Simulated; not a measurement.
# Run report: Ti24O5, single-point calculation (part 1 of 2)

Ti24O5 (slab, 29 atoms in the cell), computed with DFT PBE, scalar-relativistic, plane waves, PAW, no spin polarisation.

The structure derives from an entry of the Crystallography Open Database. It belongs to a series of runs on one base structure; here: (1 1 1) slab cut from the bulk. Figures and captions count atoms from 1; the log counts them from 0 in places.

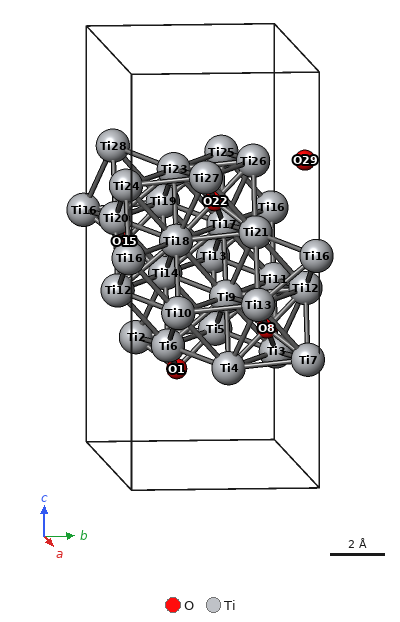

Fig. 1: The structure (ball-and-stick view of the cell of the calculation, with the vacuum cut short, seen slightly off an axis; atoms are numbered from 1 in the order of the input). An atom can appear more than once, as a periodic image.

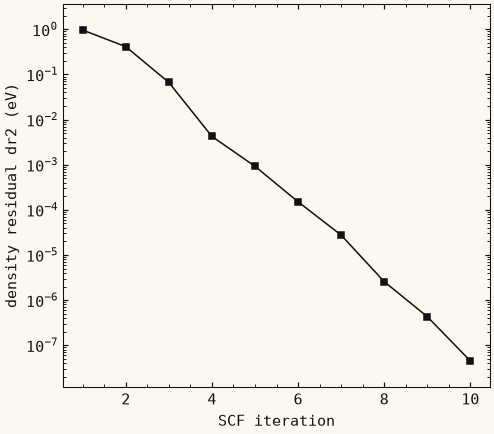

Fig. 2: Convergence of the self-consistent field: density residual dr2 against the SCF iteration. The residual falls at every step.

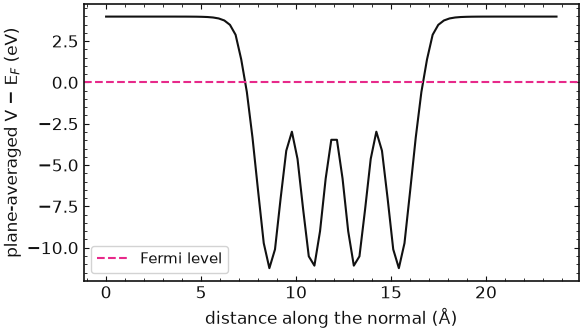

Fig. 3: Plane average of the electrostatic potential energy of an electron across the cell, from the Fermi level. The vacuum level lies 3.98 eV above the Fermi level.

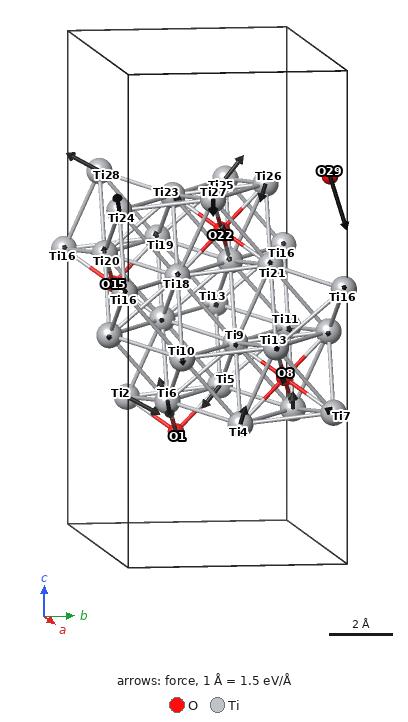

Fig. 4: Forces on the atoms as black arrows (ball-and-stick view of the cell of the calculation, with the vacuum cut short, seen slightly off an axis; atoms are numbered from 1 in the order of the input). The largest act on O1, O29 (2.73 eV/Å); Ti2, Ti28 (2.04 eV/Å); Ti5, Ti6, Ti24, Ti25 (1.45 eV/Å); Ti3, Ti4, Ti26, Ti27 (0.96 eV/Å). The geometry is not a stationary point of this energy.

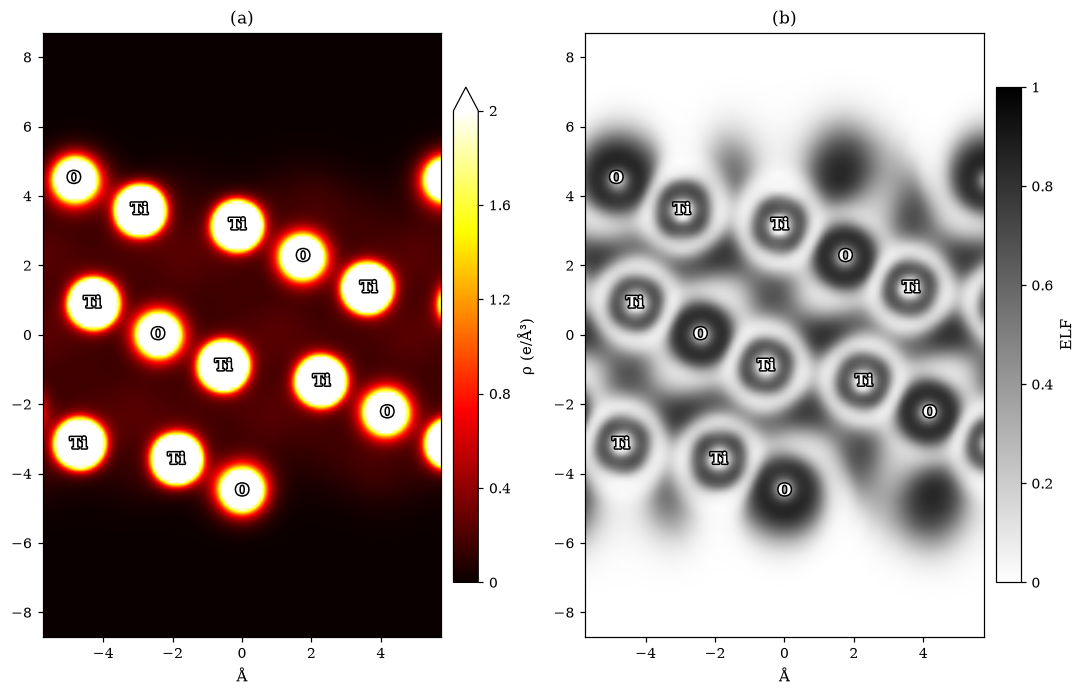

Fig. 5: (a) valence charge density (pseudo); (b) ELF on the (11̄0) plane of the calculation cell, a cut from vacuum to vacuum. The section cuts through O and Ti sites. Ti–O (2.10 Å): the density is about 0.46 e/Å³ at the midpoint; the ELF is about 0.10 at the midpoint; no shared pair; the contact is polar. Ti–Ti (2.86 Å): ρ at the midpoint is about 0.17 e/Å³; the ELF is about 0.15 at the midpoint (no shared electron pair). Ti–Ti (3.02 Å): ρ is about 0.19 e/Å³ halfway; the ELF is about 0.40 at the midpoint (no localised pair between them). The density dies away to nearly zero in the vacuum. The strong features right at Ti lie inside the PAW spheres (semicore, d or f shells) and say nothing about bonding. In a PAW calculation such maps are meaningful between the atoms, not at the nuclei.

These pictures come from the run below.

## Input file
```yaml
crystal:
  lattice:
    - [6.9797634312, 0.0, 0.0]
    - [1.3573408267, 6.8465117714, 0.0]
    - [0.0, 0.0, 24.0068865465]
  atoms:
    - { symbol: O, position: [0.3876024091, 0.3876024091, 0.3124103571] }
    - { symbol: Ti, position: [0.212284435, 0.212284435, 0.3501171762] }
    - { symbol: Ti, position: [0.5459749373, 0.8771144556, 0.3507344817] }
    - { symbol: Ti, position: [0.8771144556, 0.5459749373, 0.3507344817] }
    - { symbol: Ti, position: [0.2856927715, 0.6168322899, 0.367881054] }
    - { symbol: Ti, position: [0.6168322899, 0.2856927715, 0.367881054] }
    - { symbol: Ti, position: [0.9505227922, 0.9505227922, 0.3684983595] }
    - { symbol: O, position: [0.7752048181, 0.7752048181, 0.4062051786] }
    - { symbol: Ti, position: [0.5998868441, 0.5998868441, 0.4439119977] }
    - { symbol: Ti, position: [0.9335773463, 0.2647168647, 0.4445293031] }
    - { symbol: Ti, position: [0.2647168647, 0.9335773463, 0.4445293031] }
    - { symbol: Ti, position: [0.6732951806, 0.0044346989, 0.4616758754] }
    - { symbol: Ti, position: [0.0044346989, 0.6732951806, 0.4616758754] }
    - { symbol: Ti, position: [0.3381252012, 0.3381252012, 0.4622931809] }
    - { symbol: O, position: [0.1628072272, 0.1628072272, 0.5] }
    - { symbol: Ti, position: [0.9874892531, 0.9874892531, 0.5377068191] }
    - { symbol: Ti, position: [0.3211797554, 0.6523192737, 0.5383241246] }
    - { symbol: Ti, position: [0.6523192737, 0.3211797554, 0.5383241246] }
    - { symbol: Ti, position: [0.0608975896, 0.392037108, 0.5554706969] }
    - { symbol: Ti, position: [0.392037108, 0.0608975896, 0.5554706969] }
    - { symbol: Ti, position: [0.7257276103, 0.7257276103, 0.5560880023] }
    - { symbol: O, position: [0.5504096362, 0.5504096362, 0.5937948214] }
    - { symbol: Ti, position: [0.3750916622, 0.3750916622, 0.6315016405] }
    - { symbol: Ti, position: [0.7087821644, 0.0399216828, 0.632118946] }
    - { symbol: Ti, position: [0.0399216828, 0.7087821644, 0.632118946] }
    - { symbol: Ti, position: [0.4484999987, 0.779639517, 0.6492655183] }
    - { symbol: Ti, position: [0.779639517, 0.4484999987, 0.6492655183] }
    - { symbol: Ti, position: [0.1133300193, 0.1133300193, 0.6498828238] }
    - { symbol: O, position: [0.9380120453, 0.9380120453, 0.6875896429] }
basis:
  ecutwfc: 420
kpoints:
  mp_grid: { grid: [5, 5, 1] }
hamiltonian:
  xc: pbe
scf:
  occupations: { method: gaussian, width: 0.1 }
output:
  forces: true
  stress: true
  eigenvalues: true
  write_density: true
  write_potential: true
  elf: true
  volumetric_format: npy
efield:
  axis: 3
  dipole_correction: true
  ramp_width: 0.04
```

Command:
```bash
dft run input.yaml --threads 4 --pin off --max-ram 10240MiB --backend cpu --events-out ev --progress --plain --runs-dir out
```

## The program's output
```
Engine: dft, x86_64-unknown-linux-gnu
Pseudopotentials: kind: paw
Pseudopotential: O, paw, valence charge 6, recommended cutoff 420 eV (normal), O.paw
Pseudopotential: Ti, paw, valence charge 12, recommended cutoff 420 eV (normal), Ti.paw
Functional definition: PBE
  parameter kappa = 0.804
  parameter beta = 0.06672455060314922
  exchange = pbe_x(kappa = kappa, mu = beta*pi^2/3)
  correlation = pbe_c(beta = beta)
Crystal: 29 atoms, lattice volume = 1147.218 Å³
Basis set: ecut = 420 eV, 22405 PW (Γ), exchange–correlation on 96×96×324 points (8 copies of the dense FFT grid, shifted against one another)
Bands: 191, of which v1, the nominal top of the filled ones, is band 159 counted from 1 (158 counted from 0)
Symmetry: 2 space group operations
k-points: 9 of 25 (time reversal used)
Non-local potential: O, projectors of the file, l = 0: 2, l = 1: 2, l = 2: 1
Non-local potential: Ti, projectors of the file, l = 0: 3, l = 1: 2, l = 2: 3, l = 3: 1
PAW form: soft (Blöchl's): semilocal exchange-correlation on the pseudo side does not see the compensation charge
PAW one-centre angular grid: O, 110 points (default); XC on 64 Gauss nodes
PAW one-centre angular grid: Ti, 590 points (default); XC on 64 Gauss nodes
Initial density: superposition of atomic densities (neutral atoms: chi_scale 0, normalization atom), corrected by the library's trained network
Initial wavefunctions: pseudopotential atomic-orbital guess
Functional: x = pbe(κ = 0.804, μ = 0.2195149727645171), c = pbe(β = 0.06672455060314922)
SCF iter   1: F=—  HF=-62831.581732 eV  |F-HF|=—  |Δ(HF+E_count)|=         —  Δρ=6.14e-3  dr2=9.62e-1  ethr=1.77e-3  p=-0.000 e·Å  D=-1.14e-11 V/Å  ΔV_dip=0.00 eV  dr2_dipole=9.18e-9  V_vac-E_F(+/−)=4.04/4.04 eV  ⟨swp⟩=8.7  Hψ=8067  notcnv=0
efield: sawtooth ramp at fractional position 0.9800 (placed from the atoms, in the widest stretch of the axis that holds none; the zero of the levels goes with the place), width 0.0400; the density the first Hamiltonian is built on has a dipole p = -0.000 e·Å; the dipole correction subtracts the counter field D = -1.14e-11 V/Å, which shifts the + side's vacuum level by +0.00 eV against the − side's; the planar-averaged density in the ramp window peaks in size at 3.3e-5 e/Å³
preconditioner: auto → LDOS  [metal: Δε(μ)=0.012 eV  Ē_g=3.288 eV  σ=0.100 eV  W_gap=0.07  n_scr=204 (ndim 8)  ℏωp=11.8 eV  f_vac=0.546  D(μ)=33.12/eV (n_scr^D=232)  β→1.0]
SCF iter   2: F=—  HF=-62831.570938 eV  |F-HF|=—  |Δ(HF+E_count)|=   1.08e-2  Δρ=5.21e-3  dr2=4.13e-1  ethr=3.02e-4  p=-0.000 e·Å  D=-3.33e-6 V/Å  ΔV_dip=0.00 eV  dr2_dipole=3.82e-6  V_vac-E_F(+/−)=4.06/4.06 eV  ⟨swp⟩=2.0  Hψ=2739  notcnv=0  defer=96
SCF iter   3: F=—  HF=-62831.528379 eV  |F-HF|=—  |Δ(HF+E_count)|=   4.26e-2  Δρ=2.38e-3  dr2=6.65e-2  ethr=1.30e-4  p=-0.000 e·Å  D=-3.76e-6 V/Å  ΔV_dip=0.00 eV  dr2_dipole=8.26e-8  V_vac-E_F(+/−)=4.04/4.04 eV  ⟨swp⟩=2.9  Hψ=2393  notcnv=0  defer=96
SCF iter   4: F=—  HF=-62831.518207 eV  |F-HF|=—  |Δ(HF+E_count)|=   1.02e-2  Δρ=4.38e-4  dr2=4.24e-3  ethr=2.09e-5  p=-0.000 e·Å  D=-3.06e-6 V/Å  ΔV_dip=0.00 eV  dr2_dipole=1.80e-7  V_vac-E_F(+/−)=4.02/4.02 eV  ⟨swp⟩=3.0  Hψ=2585  notcnv=0  defer=32
SCF iter   5: F=—  HF=-62831.518599 eV  |F-HF|=—  |Δ(HF+E_count)|=   3.92e-4  Δρ=2.52e-4  dr2=9.23e-4  ethr=1.33e-6  p=-0.000 e·Å  D=-1.27e-6 V/Å  ΔV_dip=0.00 eV  dr2_dipole=1.86e-9  V_vac-E_F(+/−)=4.00/4.00 eV  ⟨swp⟩=2.6  Hψ=2346  notcnv=0  defer=32
SCF iter   6: F=—  HF=-62831.518673 eV  |F-HF|=—  |Δ(HF+E_count)|=   7.40e-5  Δρ=1.02e-4  dr2=1.51e-4  ethr=2.90e-7  p=-0.000 e·Å  D=-1.13e-6 V/Å  ΔV_dip=0.00 eV  dr2_dipole=6.90e-9  V_vac-E_F(+/−)=3.99/3.99 eV  ⟨swp⟩=2.0  Hψ=2219  notcnv=0  defer=32
SCF iter   7: F=—  HF=-62831.518716 eV  |F-HF|=—  |Δ(HF+E_count)|=   4.38e-5  Δρ=4.19e-5  dr2=2.76e-5  ethr=4.74e-8  p=-0.000 e·Å  D=-7.70e-7 V/Å  ΔV_dip=0.00 eV  dr2_dipole=5.98e-10  V_vac-E_F(+/−)=3.98/3.98 eV  ⟨swp⟩=2.2  Hψ=2206  notcnv=0  defer=32
SCF iter   8: F=—  HF=-62831.519779 eV  |F-HF|=—  |Δ(HF+E_count)|=   1.06e-3  Δρ=1.15e-5  dr2=2.57e-6  ethr=8.69e-9  p=-0.000 e·Å  D=-4.01e-7 V/Å  ΔV_dip=0.00 eV  dr2_dipole=1.22e-9  V_vac-E_F(+/−)=3.98/3.98 eV  ⟨swp⟩=2.9  Hψ=2234  notcnv=0  defer=32
SCF iter   9: F=—  HF=-62831.519782 eV  |F-HF|=—  |Δ(HF+E_count)|=   2.54e-6  Δρ=5.29e-6  dr2=4.31e-7  ethr=8.09e-10  p=-0.000 e·Å  D=-2.06e-7 V/Å  ΔV_dip=0.00 eV  dr2_dipole=1.51e-10  V_vac-E_F(+/−)=3.98/3.98 eV  ⟨swp⟩=2.8  Hψ=2551  notcnv=0  defer=32
SCF iter  10: F=-62831.519783 eV  HF=-62831.519782 eV  |F-HF|=1.39e-7  |Δ(HF+E_count)|=   5.20e-7  Δρ=1.88e-6  dr2=4.49e-8  ethr=3.14e-11  p=-0.000 e·Å  D=-5.83e-8 V/Å  ΔV_dip=0.00 eV  dr2_dipole=3.56e-12  V_vac-E_F(+/−)=3.98/3.98 eV  ⟨swp⟩=24.0  Hψ=13070  notcnv=0
SCF 1 converged in 10 iterations: F = -62831.519783 eV  dr2 = 4.49e-8
  greatest PAW one-centre occupation: 0.999 electrons in one spin orbital (limit 2), on the Ti atom at site 19 (counted from 0), in its partial waves of l = 0
WARN: The input density's exchange-correlation potential varies sharply where the density is thin. Do not read a vacuum level from v_tot or v_xc, or from such a field of the output density. On a cell that repeats whose density bears no net charge and no dipole along the vacuum's axis use v_es (v_loc + v_h of the components); under efield.dipole_correction with no amplitude use v_es + v_field, which holds any external_charges[].barrier, or the levels of the report's work_function block, which leave it out; under a non-zero efield.amplitude the vacuum is tilted and has no level; on a cell that repeats and bears such a dipole with no correction it is tilted too, and efield.dipole_correction with no amplitude gives each side of its ramp a level where efield: is served; in a cell that repeats whose density bears a net charge (total_charge, or a fill off its count) it is curved and has none; of a slab under crystal.periodic whose density bears no net charge use v_es, which has a level on each side, short of where the two are joined; of another it falls or rises all the way out and has none; of a slab beside external_charges read slab_vacuum_level instead, which it has where they leave it neutral. The grid or the basis barely resolves most such structure, and the values can differ between equally converged runs; as a rule a tighter scf.convergence.dr2_threshold does not remove it. Where the density itself ripples (under the LDA too) a higher basis.ecutwfc lessens it. The files hold the spikes' plane waves up to the density's cutoff. Files: v_tot and the like, and their columns of v_z.tsv (output.write_potential); v_xc and the like, and their columns of v_comp_z.tsv (output.write_potential_components); where files of the output density stand in their place, no point of their own thin density is over the threshold below, and this is of outcome.potential() and, of a run that writes arrays (npy), the arrays of these names. Measured: with its Gaussian average of σ = 0.25 Å subtracted twice, the exchange-correlation potential is over 0.1 eV at 72 of the grid points where the equally averaged density (valence and model cores) is under 1e-3 e/Å³, and 0.138 eV at the most among them, at an averaged density of 1.2e-7 e/Å³. See output.write_potential in the manual, Limitations
SCF converged after 10 iterations
Free energy (F): -62831.519783 eV
Harris-Foulkes:  -62831.519782 eV  (|F-HF|=1.39e-7)
Internal energy: -62831.351331 eV  (E = F + TS)
E sigma→0 (E₀):  -62831.435557 eV
Entropy (-TS):   -0.168451 eV (-5.809 meV/atom)
Fermi energy:    2.842847 eV
Dipole field:    D = -0.000001 V/Å  (p = -0.000007 e·Å, saw-weighted, corrected)
Work function:   Φ+ = 3.9784 eV   Φ− = 3.9784 eV
Levels:          The Fermi level and band energies are counted from a zero that moves with the ramp; work functions are not
--- Per-component energies (eV) ---
  E_band       = -7100.640017
  E_kinetic    = 7385.975418
  E_local      = -317951.512037  (includes V_loc(G=0)·N_el)
  E_nonlocal   = 436.065463
  E_hartree    = 155341.517368
  E_xc         = -2694.965190
  E_vxc        = -3379.709243  (∫ρ·V_xc dr)
  E_paw        = -25929.570112  (= ΣΔE_a)
  E_vpaw       = -4274.501824  (= ΣTr[D̂ρ^β])
  E_aug_tail   = 0.014558  (compensation charges beyond the density's cutoff)
  E_efield     = 0.000000  (sawtooth field / dipole correction)
  E_vefield    = 0.000000  (∫n·V_field dr)
  E_ewald      = 120581.123201
  E_smearing   = -0.168451  (= −TS)
  E_closure    = -0.000000  (closes the sum)
  Σ components = -62831.519783   (vs F -62831.519783, Δ=0.00e0)
```

Cost: the PBE single point behind this (29 atoms in its input) took 52 s (wall time) on 4 threads of Intel Xeon 6975P-C (Granite Rapids), with a peak memory of 4.5 GiB. The host was shared, so the time is rough. The program was a development build.
